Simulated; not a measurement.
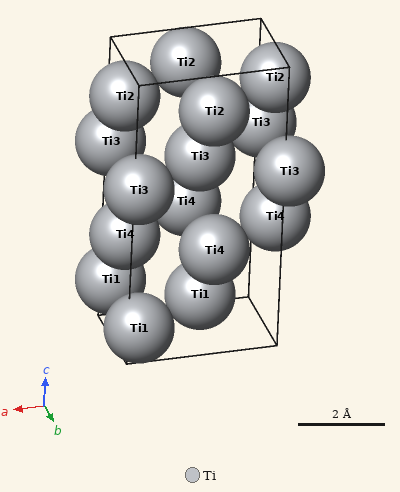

Figure 1. The structure as given in the input (spheres-only view of the cell 2 times as large as that of the calculation, set on its symmetry axes, seen at an oblique angle; atoms are numbered from 1 in the order of the input).

**Ti: a failed or faulty run and its cure**

System: Ti (C2/m, 4 atoms in the cell).
Method of run A: DFT, PBEsol, plane waves, PAW, no spin polarisation.

The structure derives from an entry of the Crystallography Open Database. Some settings of this run were made unusual or wrong on purpose. Text and figures count atoms from 1; the logs count them from 0 in places.

**Input, run A**
```yaml
crystal:
  lattice:
    - [-1.28409285, 1.28409285, -1.28409285]
    - [-1.28409285, -1.28409285, 1.28409285]
    - [0.0, 5.35030127, 4.92244153]
  atoms:
    - { symbol: Ti, position: [-0.0728875, 0.0728875, 0.875] }
    - { symbol: Ti, position: [0.4895875, 0.5104125, 0.125] }
    - { symbol: Ti, position: [-0.0312375, 0.0312375, 0.375] }
    - { symbol: Ti, position: [0.4479375, 0.5520625, 0.625] }
basis:
  ecutwfc: 420
kpoints:
  mp_grid: { grid: [22, 22, 7] }
hamiltonian:
  xc: pbesol
scf:
  occupations: { method: gaussian, width: 0.15 }
  max_iter: 80
output:
  forces: true
  eigenvalues: true
  stress: true
```

Command:
```bash
dft run input.yaml --threads 2 --pin off --max-ram 5120MiB --backend cpu --events-out ev --progress --plain --runs-dir out
```

Hardware: 2 threads of Arm Neoverse V1, 24 GiB of memory available, shared host.

**Output, shortened to warnings, some set-up lines, iterations and results (run A)**
```
Basis set: ecut = 420 eV, 663 PW (Γ), exchange–correlation on 30×30×100 points (8 copies of the dense FFT grid, shifted against one another)
Symmetry: 4 space group operations
k-points: 892 of 3388
Initial density: superposition of atomic densities (neutral atoms: chi_scale 0, normalization atom), corrected by the library's trained network
[...]
SCF iter   1: F=—  HF=-9882.726198 eV  |F-HF|=—  |Δ(HF+E_count)|=         —  Δρ=7.21e-2  dr2=1.28e0  ethr=1.77e-3  ⟨swp⟩=4.6  Hψ=96683  notcnv=0
SCF iter   2: F=—  HF=-9882.290953 eV  |F-HF|=—  |Δ(HF+E_count)|=   4.35e-1  Δρ=3.42e-2  dr2=4.26e-1  ethr=1.77e-3  ⟨swp⟩=3.0  Hψ=57850  notcnv=0  defer=314
SCF iter   3: F=—  HF=-9882.203109 eV  |F-HF|=—  |Δ(HF+E_count)|=   8.78e-2  Δρ=4.35e-3  dr2=5.51e-3  ethr=8.88e-4  ⟨swp⟩=3.0  Hψ=50316  notcnv=0  defer=314
SCF iter   4: F=—  HF=-9882.203454 eV  |F-HF|=—  |Δ(HF+E_count)|=   3.45e-4  Δρ=2.08e-3  dr2=1.07e-2  ethr=1.15e-5  ⟨swp⟩=2.0  Hψ=43354  notcnv=0  defer=314
SCF iter   5: F=—  HF=-9882.202680 eV  |F-HF|=—  |Δ(HF+E_count)|=   7.74e-4  Δρ=4.04e-4  dr2=2.24e-4  ethr=1.15e-5  ⟨swp⟩=2.2  Hψ=35201  notcnv=0  defer=314
SCF iter   6: F=—  HF=-9882.202677 eV  |F-HF|=—  |Δ(HF+E_count)|=   3.01e-6  Δρ=1.31e-4  dr2=1.41e-5  ethr=4.68e-7  ⟨swp⟩=2.0  Hψ=35052  notcnv=0  defer=314
SCF iter   7: F=—  HF=-9882.202690 eV  |F-HF|=—  |Δ(HF+E_count)|=   1.33e-5  Δρ=4.67e-5  dr2=2.42e-6  ethr=2.94e-8  ⟨swp⟩=2.0  Hψ=40075  notcnv=0  defer=314
SCF iter   8: F=—  HF=-9882.202690 eV  |F-HF|=—  |Δ(HF+E_count)|=   3.89e-7  Δρ=1.16e-5  dr2=2.01e-7  ethr=5.05e-9  ⟨swp⟩=2.1  Hψ=32183  notcnv=0  defer=314
SCF iter   9: F=-9882.202690 eV  HF=-9882.202690 eV  |F-HF|=2.60e-9  |Δ(HF+E_count)|=   2.14e-8  Δρ=1.61e-6  dr2=2.98e-9  ethr=2.08e-10  ⟨swp⟩=6.3  Hψ=92760  notcnv=0
SCF 1 converged in 9 iterations: F = -9882.202690 eV  dr2 = 2.98e-9
SCF converged after 9 iterations
Free energy (F): -9882.202690 eV
Harris-Foulkes:  -9882.202690 eV  (|F-HF|=2.60e-9)
Internal energy: -9882.179633 eV  (E = F + TS)
E sigma→0 (E₀):  -9882.191161 eV
Entropy (-TS):   -0.023057 eV (-5.764 meV/atom)
Fermi energy:    28.430285 eV
--- Per-component energies (eV) ---
  E_band       = 125.640588
  E_kinetic    = 1201.338736
  E_local      = -1592.385613  (includes V_loc(G=0)·N_el)
  E_nonlocal   = 66.951024
  E_hartree    = 851.545047
  E_xc         = -415.079484
  E_vxc        = -523.964436  (∫ρ·V_xc dr)
  E_paw        = -4119.154050  (= ΣΔE_a)
  E_vpaw       = -729.389381  (= ΣTr[D̂ρ^β])
  E_aug_tail   = 0.000599  (compensation charges beyond the density's cutoff)
  E_ewald      = -5875.953428
  E_core_change = 0.557537  (= ΣΔE_core)
  E_smearing   = -0.023057  (= −TS)
  E_closure    = -0.000000  (closes the sum)
  Σ components = -9882.202690   (vs F -9882.202690, Δ=0.00e0)
--- Forces (eV/Å), atoms counted from 1 ---
  atom   1  Ti     0.00000000     0.30171278    -0.78490808
  atom   2  Ti     0.00000000    -0.30171278     0.78490808
  atom   3  Ti     0.00000000    -0.00217662    -0.12921341
  atom   4  Ti     0.00000000     0.00217662     0.12921341
  max |Σ_I F_I| component: 0.00e0 eV/Å
--- Stress (GPa, compression-positive) ---
      202.732239       0.000000       0.000000
        0.000000     197.714728       1.014964
        0.000000       1.014964     204.023771
  P = ⅓ Tr σ = 201.4902 GPa (2014.902 kbar)
```

Q: What went wrong, and how is the input to be mended?

A: This input holds a deliberate fault: a lattice far too small (`crystal.lattice`). The atoms are squeezed together and the pressure is enormous. The run converged all the same; its numbers are those of the faulty input and shouldn't be used.

A run of the same system that converges differs from this input as follows (lines with − go, lines with + come):
```diff
-    - [-1.28409285, 1.28409285, -1.28409285]
-    - [-1.28409285, -1.28409285, 1.28409285]
-    - [0.0, 5.35030127, 4.92244153]
+    - [-1.6051160627, 1.6051160627, -1.6051160627]
+    - [-1.6051160627, -1.6051160627, 1.6051160627]
+    - [0.0, 6.6878765868, 6.1530519148]
-  max_iter: 80
```

**Output, shortened to warnings, some set-up lines, iterations and results (run B)**
```
Basis set: ecut = 420 eV, 1305 PW (Γ), exchange–correlation on 40×40×128 points (8 copies of the dense FFT grid, shifted against one another)
Symmetry: 4 space group operations
k-points: 892 of 3388
Initial density: superposition of atomic densities (neutral atoms: chi_scale 0, normalization atom), corrected by the library's trained network
[...]
SCF iter   1: F=—  HF=-9895.252288 eV  |F-HF|=—  |Δ(HF+E_count)|=         —  Δρ=6.35e-3  dr2=5.85e-2  ethr=1.77e-3  ⟨swp⟩=4.0  Hψ=97956  notcnv=0
SCF iter   2: F=—  HF=-9895.247222 eV  |F-HF|=—  |Δ(HF+E_count)|=   5.07e-3  Δρ=2.71e-3  dr2=9.52e-3  ethr=1.22e-4  ⟨swp⟩=1.0  Hψ=33004  notcnv=0
SCF iter   3: F=—  HF=-9895.246640 eV  |F-HF|=—  |Δ(HF+E_count)|=   5.83e-4  Δρ=5.36e-4  dr2=1.39e-4  ethr=1.98e-5  ⟨swp⟩=1.7  Hψ=28911  notcnv=0
SCF iter   4: F=—  HF=-9895.246640 eV  |F-HF|=—  |Δ(HF+E_count)|=   7.21e-7  Δρ=1.00e-4  dr2=6.73e-6  ethr=2.90e-7  ⟨swp⟩=1.8  Hψ=29360  notcnv=0
SCF iter   5: F=—  HF=-9895.246572 eV  |F-HF|=—  |Δ(HF+E_count)|=   6.83e-5  Δρ=1.30e-5  dr2=1.07e-7  ethr=1.40e-8  ⟨swp⟩=2.0  Hψ=32229  notcnv=0
SCF iter   6: F=-9895.246572 eV  HF=-9895.246572 eV  |F-HF|=4.87e-9  |Δ(HF+E_count)|=   3.90e-8  Δρ=4.04e-6  dr2=7.64e-9  ethr=2.08e-10  ⟨swp⟩=6.0  Hψ=91893  notcnv=0
SCF 1 converged in 6 iterations: F = -9895.246572 eV  dr2 = 7.64e-9
SCF converged after 6 iterations
Free energy (F): -9895.246572 eV
Harris-Foulkes:  -9895.246572 eV  (|F-HF|=4.87e-9)
Internal energy: -9895.152817 eV  (E = F + TS)
E sigma→0 (E₀):  -9895.199694 eV
Entropy (-TS):   -0.093756 eV (-23.439 meV/atom)
Fermi energy:    13.778477 eV
--- Per-component energies (eV) ---
  E_band       = -588.241322
  E_kinetic    = 1094.586817
  E_local      = -3148.704162  (includes V_loc(G=0)·N_el)
  E_nonlocal   = 39.147864
  E_hartree    = 1299.256996
  E_xc         = -387.944163
  E_vxc        = -487.561535  (∫ρ·V_xc dr)
  E_paw        = -4091.291445  (= ΣΔE_a)
  E_vpaw       = -684.227770  (= ΣTr[D̂ρ^β])
  E_aug_tail   = 0.000481  (compensation charges beyond the density's cutoff)
  E_ewald      = -4700.762742
  E_core_change = 0.557537  (= ΣΔE_core)
  E_smearing   = -0.093756  (= −TS)
  E_closure    = 0.000000  (closes the sum)
  Σ components = -9895.246572   (vs F -9895.246572, Δ=0.00e0)
--- Forces (eV/Å), atoms counted from 1 ---
  atom   1  Ti     0.00000000     0.00560454     0.16073680
  atom   2  Ti     0.00000000    -0.00560454    -0.16073680
  atom   3  Ti     0.00000000    -0.04033104     0.02864091
  atom   4  Ti     0.00000000     0.04033104    -0.02864091
  max |Σ_I F_I| component: 3.47e-18 eV/Å
--- Stress (GPa, compression-positive) ---
        0.275162       0.000000       0.000000
        0.000000      -0.008318      -0.619337
        0.000000      -0.619338       0.121949
  P = ⅓ Tr σ = 0.1296 GPa (1.296 kbar)
```

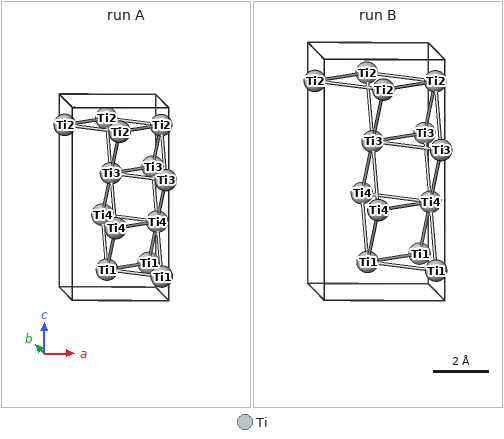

Figure 2. The two input geometries at one scale (ball-and-stick view of the cell 2 times as large as that of the calculation, set on its symmetry axes, seen slightly off an axis). The atoms keep their places relative to the cell (all moves are under 0.005 Å). The drawn cell changes as follows: a 3.632 → 4.540 Å (+25.0 %), b 2.568 → 3.210 Å (+25.0 %), c 7.270 → 9.088 Å (+25.0 %); the volume changes by +95.3 %. Among the contacts that change: Ti1–Ti2 2.364 → 2.955 Å, Ti1–Ti1 2.224 → 2.780 Å.

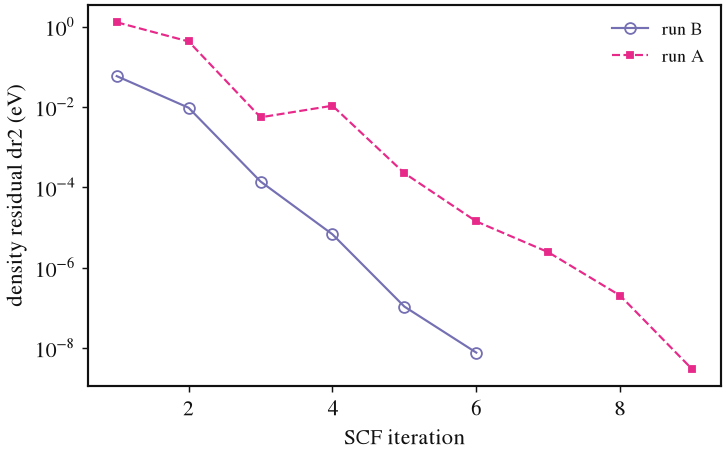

Figure 3. Convergence of the two runs: density residual dr2 against the SCF iteration. Run B takes 6 iterations in all, and run A takes 9.

**The two runs side by side**

```tsv
quantity	run A	run B
outcome	converged	converged
free energy per atom (eV)	−2470.5507	−2473.8116
energy per atom, smearing taken to zero (eV)	−2470.5478	−2473.7999
gap on the mesh (eV)	0.00	0.00
pressure (GPa)	201.49	0.13
volume per atom (Å³)	8.47	16.54
largest force (eV/Å)	0.841	0.161
SCF iterations	9	6
irreducible k-points	892	892
plane waves at Γ	663	1305
wall time (shared host)	29 s	45 s
```

With the same functional and potentials, run B lies 3261.0 meV per atom lower. The pressure goes from 201.49 to 0.13 GPa. The largest force goes from 0.841 to 0.161 eV/Å. The volume per atom goes from 8.47 to 16.54 Å³. The SCF takes 6 iterations against 9. The plane waves at Γ go from 663 to 1305. On the same kind of shared host run B took about 1.5 times as long.
